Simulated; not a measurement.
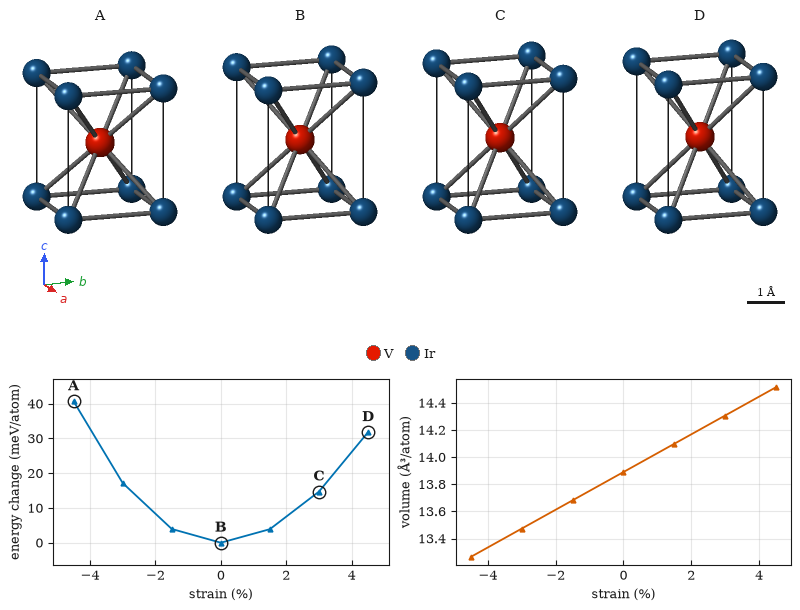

Members of a series of calculations on crystalline VIr (set up in P4/mmm), marked on the first curve. Style: ball-and-stick. Shown: the cell of the calculation, slightly off an axis.

These are results of DFT PBE, scalar-relativistic, plane waves, PAW, not measurements. Set-up: plane-wave cutoff 420 eV; k-point mesh 16 × 16 × 12; occupations gaussian; smearing width 0.1 eV; no spin polarisation.

Which kind of strain is it, and how does the structure respond?

Strain along c alone, the other axes held, atoms relaxed. A (strain −4.5 %): energy change 40.7 meV/atom, volume 13.26 Å³ per atom. B (strain 0.0 %): energy change 0.0 meV/atom, volume 13.89 Å³ per atom. C (strain 3.0 %): energy change 14.7 meV/atom, volume 14.31 Å³ per atom. D (strain 4.5 %): energy change 31.8 meV/atom, volume 14.51 Å³ per atom. The rest compares A with D. The volume changes by +9.4 %, with a = b unchanged at 2.752 Å, c 3.502 → 3.832 Å (+9.4 %). Near-neighbour distances before and after: Ir–V 2.618 → 2.731 Å.

Cost: 7 of the runs behind this (PBE single point; inputs of 2 atoms) took 8.6 to 12 s of wall time each (median 11 s), on one thread (processor not recorded). The program was a development build.
